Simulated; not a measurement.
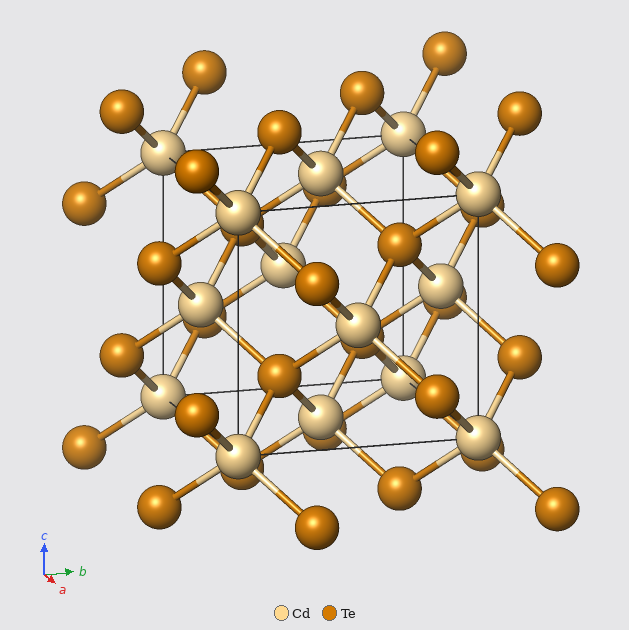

Shown here is a ball-and-stick view of the crystal, taken slightly off an axis. The lines enclose the conventional unit cell; boundary atoms appear with their images. The first bonded neighbours in the surrounding cells are also shown. Cell: a = 6.56 Å, b = 6.56 Å, c = 6.56 Å, α = 90.00°, β = 90.00°, γ = 90.00°.

Starting structure: a structure as deposited in the Crystallography Open Database. Earlier steps of the study may have refined or changed the cell and positions. It was the input of a calculation with the program.

**State composition, symmetry and coordination.**

Chemical formula CdTe. The lattice is face-centred cubic and the space group F-43m (No. 216). The arrangement is known as zinc blende (sphalerite type). It has 8 atoms to the cell (4 Cd, 4 Te). The coordination shell of Cd holds four Te in a tetrahedral arrangement at about 2.8 Å. The coordination shell of Te holds four Cd in a tetrahedral arrangement at about 2.8 Å. The bonds build a three-dimensional framework.

Setup: DFT r2SCAN, scalar-relativistic, plane waves, PAW; plane waves up to 500 eV, k-points about 0.21 Å⁻¹ apart, Gaussian smearing of 0.02 eV, no spin polarisation.

**What is the electronic character?**

A semiconductor at this level, with a gap of 1.17 eV, direct.

**List the Bader charges.**

Cd +0.62 e; Te -0.62 e.

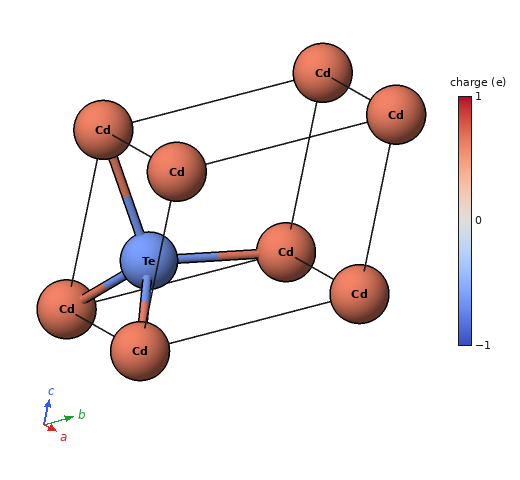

The atoms coloured by those charges. The run's cell of 2 atoms is drawn, so axes and origin can differ from the first picture.

**Does this geometry sit at a stationary point of the energy?**

Yes. All forces vanish to within 0.01 eV/Å. The pressure is 0.0 GPa, close to zero.

Timing: a run of the r2SCAN single point behind this (2 atoms in its input) took 60 s on one thread of Arm Neoverse V1, with a peak memory of 0.55 GiB. Command: `dft run input.yaml --threads 1 --pin off --max-ram 2560MiB --backend cpu --events-out ev --progress --plain --runs-dir out`. The host was shared with other jobs. The program was a development build.
